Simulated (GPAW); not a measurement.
# Bi (P2/m) in GPAW: further runs, part 2 of 2

GPAW 26.7.0. Earlier steps stand in the parts before.

### Step 3. Band structure, PBEsol, spin-orbit coupling, no magnetisation

Input file run.py:

```python
import numpy as np
from ase import Atoms
from ase.dft.bandgap import bandgap
from ase.io import write
from ase.units import GPa
from gpaw import GPAW, PW, setup_paths
from gpaw.spinorbit import soc_eigenstates

setup_paths.insert(0, '.')

atoms = Atoms(['Bi', 'Bi'],
              cell=[[3.238376246, 0.0, 0.0],
                    [0.0, 3.22164332, 0.0],
                    [-0.0804548793, 0.0, 6.4438887882]],
              scaled_positions=[[0.54424725, 0.0, 0.74957789],
                                [0.45575275, 0.0, 0.25042211]],
              pbc=True)

calc = GPAW(mode=PW(600),
            xc='PBEsol',
            kpts={'size': (8, 8, 4), 'gamma': True},
            occupations={'name': 'fermi-dirac', 'width': 0.05},
            nbands=25,
            convergence={'density': 1e-05, 'energy': 1e-05},
            maxiter=150,
            txt='gpaw.txt')
atoms.calc = calc
energy = atoms.get_potential_energy()
forces = atoms.get_forces()
stress = atoms.get_stress()
calc.write('gs.gpw')
write('result.traj', atoms)
print(f'Energy: {energy:.6f} eV')
print('Forces (eV/A):')
print(forces.round(4))
print('Stress (GPa):', (stress / GPa).round(3))
print('Fermi level:', round(calc.get_fermi_level(), 4), 'eV')
print(f'Gap: {bandgap(calc)[0]:.4f} eV, direct: {bandgap(calc, direct=True)[0]:.4f} eV')

path = atoms.cell.bandpath('GYHCEM1AXH1,MDZ,YD', npoints=60, eps=1e-4)
bs_calc = calc.fixed_density(kpts=path, symmetry='off', nbands=40,
                             convergence={'bands': 'CBM+6.0', 'eigenstates': 1e-6}, txt='bands.txt')
bs = bs_calc.band_structure()
bs.write('bs.json')
print(f'Gap on the path: {bandgap(bs_calc)[0]:.4f} eV')

soc = soc_eigenstates(bs_calc, theta=90, phi=45)
np.savetxt('soc_bands.dat', soc.eigenvalues(), fmt='%.4f')
mesh = soc_eigenstates('gs.gpw', theta=90, phi=45)
np.savetxt('soc_mesh.dat', mesh.eigenvalues(), fmt='%.4f')
print('Fermi level with spin-orbit coupling:', round(mesh.fermi_level, 4), 'eV')
```

Potentials or basis: PAW data sets generated in the run's folder for this functional, pw.

On the command line:

```console
gpaw-setup -f PBEsol Bi
OMP_NUM_THREADS=1 python run.py
```

gpaw.txt:

```text
__  _  _
 | _ |_)|_||  |
 |__||  | ||/\| - 26.7.0

Input parameters:
  mode=PW(ecut=600.0),
  convergence={'density': 1e-05, 'energy': 1e-05},
  kpts=MonkhorstPack(size=(8, 8, 4), gamma=True),
  maxiter=150,
  nbands=25,
  occupations=Occupations(name='fermi-dirac', width=0.05),
  xc=XC(name='PBEsol')

Diagonalizing LCAO Hamiltonian
Converting LCAO to pw mode

       Bi

       Bi

Atoms  # Å, Bohr magnetons
|   | symbol |        x |        y |        z |    initial magnetic moments |
|---|--------|----------|----------|----------|-----------------------------|
| 0 |     Bi | 1.702170 | 0.000000 | 4.830197 | ( 0.0000,  0.0000,  0.0000) |
| 1 |     Bi | 1.455751 | 0.000000 | 1.613692 | ( 0.0000,  0.0000,  0.0000) |

Unit cell  # Å
| periodic |         x |        y |        z |  lengths |    angles |
|----------|-----------|----------|----------|----------|-----------|
|      yes |  3.238376 | 0.000000 | 0.000000 | 3.238376 | 90.000000 |
|      yes |  0.000000 | 3.221643 | 0.000000 | 3.221643 | 90.715327 |
|      yes | -0.080455 | 0.000000 | 6.443889 | 6.444391 | 90.000000 |

Number of symmetries: 4
Symmetry operations  # r_c * U_cc + t_c -> r_c
|   | kind |            matrix            |
|---|------|------------------------------|
| 0 |  E   |  1, 0, 0,  0, 1, 0,  0, 0, 1 |
| 1 |  σ   |  1, 0, 0,  0,-1, 0,  0, 0, 1 |
| 2 |  C2  | -1, 0, 0,  0, 1, 0,  0, 0,-1 |
| 3 |  i   | -1, 0, 0,  0,-1, 0,  0, 0,-1 |

BZ-sampling:
  Number of BZ points: 256
  Number of IBZ points: 90

  Monkhorst-Pack size: [8, 8, 4]
  Monkhorst-Pack shift: [0.0625, 0.0625, 0.125]

K-points  # in reciprocal-cell coordinates
|     |                                coordinates |     weight |
|-----|--------------------------------------------|------------|
|   0 | (  0.00000000,   0.00000000,   0.00000000) | 0.00390625 |
|   1 | (  0.00000000,   0.00000000,   0.25000000) | 0.00781250 |
|   2 | (  0.00000000,   0.00000000,   0.50000000) | 0.00390625 |
|   3 | (  0.00000000,   0.12500000,   0.00000000) | 0.00781250 |
|   4 | (  0.00000000,   0.12500000,   0.25000000) | 0.01562500 |
|   5 | (  0.00000000,   0.12500000,   0.50000000) | 0.00781250 |
|   6 | (  0.00000000,   0.25000000,   0.00000000) | 0.00781250 |
|   7 | (  0.00000000,   0.25000000,   0.25000000) | 0.01562500 |
|   8 | (  0.00000000,   0.25000000,   0.50000000) | 0.00781250 |
|   9 | (  0.00000000,   0.37500000,   0.00000000) | 0.00781250 |
| ... |                                            |            |
|  89 | (  0.50000000,   0.50000000,   0.50000000) | 0.00390625 |

Plane wave coefficients: 2285
Cutoff: 600.0 eV

Spin-components: 1 (collinear spins)
Bands:           25
Projectors:      12
Spin-degeneracy: 2
Datatype:        complex128

Parallelization:
  kpt:    1
  domain: 1
  band:   1

Density:
  Valence electrons: 30.0
  Components: 1
  Grid points: [20 20 40]
  Charge: 0.0  # |e|

Potential:
  Grid points: [20 20 40]

species:
  Bi:
    name:    Bismuth
    Z:       83.0
    valence: 15
    core:    68
    charge:  0.0  # [|e|]
    compensation charges:
      type: gauss
      rc: 0.38  # [Å]
      lmax: 2
    cutoffs:
      filter: 2.23  # [Å]
      core: 2.33  # [Å]
    projectors
    | kind |    occ | energy [eV] | rcut [Å] |
    |------|--------|-------------|----------|
    |   6s |  2.000 |     -14.443 |    1.286 |
    |   6p |  3.000 |      -4.606 |    1.275 |
    |   5d | 10.000 |     -27.097 |    1.349 |
    |    s |        |      12.769 |    1.286 |
    |    p |        |      22.605 |    1.275 |
    |    d |        |       0.114 |    1.349 |

    Using partial waves for Bi as LCAO basis

Reference energy: -1169387.792455  # eV

eigensolver:
  PPCG
  Converge bands: occupied
  niter=2

density mixing:
  MSR1-Mixer
  Pratt-step length: 0.05
  Maximum mixing coefficient: 0.75
  Old densities: 10
  SVD Regularization: 0.005
  Good broyden scale: 1.0
  Trust region scale: 1.0
  Backstep threshold: 4.0
  History deletion threshold: 6.0
  Fourier metric: weight=20.0, sigma=0.015

occupation numbers:
  Fermi-Dirac:
    width: 0.0500  # eV

poisson solver:
  ecut: 4800.0  # eV

xc functional:
  name: PBEsol with 2 nearest neighbor stencil

convergence criteria:
- Maximum integral of absolute [dens]ity change: 1e-05 electrons / valence electron
- Maximum [total energy] change in last 3 cyles: 1e-05 eV / valence electron
- Maximum integral of absolute [eigenst]ate change: 4e-08 eV^2 / valence electron
maximum number of iterations: 150

SCF iterations
|iter     | |      energy | eigst |  dens |
|---------|-|-------------|-------|-------|
|iter:   1| |  -10.108131 | -0.35 |       |
|iter:   2| |  -10.113847 | -2.65 | -1.79 |
|iter:   3| |  -10.119019 | -3.25 | -1.82 |
|iter:   4| |  -10.124332 | -3.59 | -2.18 |
|iter:   5| |  -10.125671 | -4.09 | -2.61 |
|iter:   6| |  -10.125675 | -6.00 | -3.44 |
|iter:   7| |  -10.125678c| -6.81 | -4.07 |
|iter:   8| |  -10.125680c| -7.23 | -4.41 |
|iter:   9| |  -10.125680c| -7.24 | -4.84 |
|iter:  10| |  -10.125680c| -8.45c| -5.57c|

Converged in 10 steps
Energy contributions relative to reference atoms: (reference = -1169387.792455)

Energy contributions:
  Kinetic:          30.517167
  Coulomb:         -28.152161
  Zero:             -2.932705
  External:          0.000000
  Xc:               -9.550843
  Entropy:          -0.014277
  Spinorbit:         0.000000
  ----------------------------
  Free energy:     -10.132819
  Extrapolated:    -10.125680

dipole moment: (0.000002, -25.102480, 0.000003)  # |e|*Ang

Fermi level: 6.371
Eigenvalues  # (at kpt = [0.000, 0.000, 0.000])
| band index |      eig [eV] | occ [0-2] |
|------------|---------------|-----------|
|          0 |       -16.698 |     2.000 |
|        ... |               |           |
|          5 |       -16.421 |     2.000 |
|          6 |       -16.365 |     2.000 |
|          7 |       -16.355 |     2.000 |
|          8 |       -16.353 |     2.000 |
|          9 |       -16.347 |     2.000 |
|         10 |        -6.743 |     2.000 |
[... 8 lines left out ...]
|         19 |        14.298 |     0.000 |
|         20 |        14.447 |     0.000 |
|        ... |               |           |
|         24 |        16.890 |     0.000 |

No gap
No difference between direct/indirect transitions

Forces  # eV/Ang
|        x |       y |        z |
|----------|---------|----------|
|  0.00105 | 0.00000 | -0.01256 |  # Bi   0
| -0.00105 | 0.00000 |  0.01256 |  # Bi   1

Stress tensor  # eV/Ang^3
|        x |         y |        z |
|----------|-----------|----------|
| 0.004529 |  0.000000 | 0.000699 |
| 0.000000 | -0.000155 | 0.000000 |
| 0.000699 |  0.000000 | 0.006018 |

# Writing to gs.gpw (mode='')
```

Run time: 1.9 min. Hardware: 1 thread of Arm Neoverse V1, shared host; peak memory 0.44 GiB.

What came out:

| Property | Result |
| --- | --- |
| Free energy | -10.1328 eV |
| Pressure | -0.6 GPa |
| Largest force | 0.013 eV/Å |
| Band gap along the path | none (metal or under the smearing width) |

Forces on the atoms (eV/Å):
```
Bi   0.001  0.000 -0.013
Bi  -0.001  0.000  0.013
```

Levels at the corners of the path, in eV from the Fermi level:
```
point  band 26  band 27  band 28  band 29  band 30  band 31  band 32  band 33  band 34  band 35
    Γ    -5.29     0.71     0.71     3.52     3.55     4.31     4.31     4.35     4.35     6.26
    Y    -2.22    -2.19    -2.19     2.84     2.84     2.89     2.89     5.18     5.18     5.23
    H    -4.65    -4.59    -4.59    -0.04    -0.04     0.21     0.21     5.14     5.14     5.33
    C    -4.63    -4.61    -4.61     0.04     0.04     0.12     0.12     5.21     5.21     5.26
    E    -3.66    -3.65    -3.64    -1.62    -1.62    -1.60    -1.59     2.40     2.41     2.50
   M1    -3.67    -3.64    -3.63    -1.64    -1.64    -1.57    -1.57     2.31     2.32     2.59
    A    -4.22    -3.33    -3.33    -2.39    -2.38    -0.46    -0.46    -0.35    -0.35     2.72
    X    -5.25    -4.22    -4.22    -2.40    -2.40     2.25     2.25     3.95     3.95     6.70
   H1    -4.65    -4.59    -4.59    -0.04    -0.04     0.21     0.21     5.14     5.14     5.33
    M    -3.67    -3.63    -3.62    -1.64    -1.64    -1.57    -1.56     2.32     2.33     2.60
    D    -4.60    -4.59    -4.59     0.07     0.07     0.10     0.10     5.23     5.23     5.25
    Z    -5.31    -4.22    -4.21    -2.39    -2.39     2.68     2.68     3.62     3.62     6.61
    Y    -2.22    -2.19    -2.19     2.84     2.84     2.89     2.89     5.18     5.18     5.23
    D    -4.60    -4.59    -4.59     0.07     0.07     0.10     0.10     5.23     5.23     5.25
```

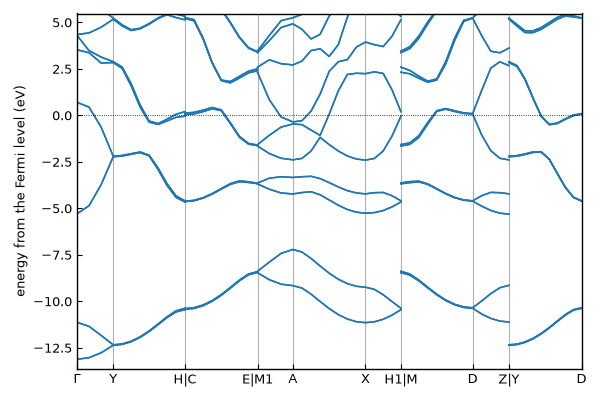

Bands along the path. Deeper bands lie below the picture.

Caveat: spin-orbit coupling was added after a scalar SCF, so levels and gaps hold it while energy, forces, pressure and moments don't; this program's spin-orbit splittings come out too wide for heavy elements.
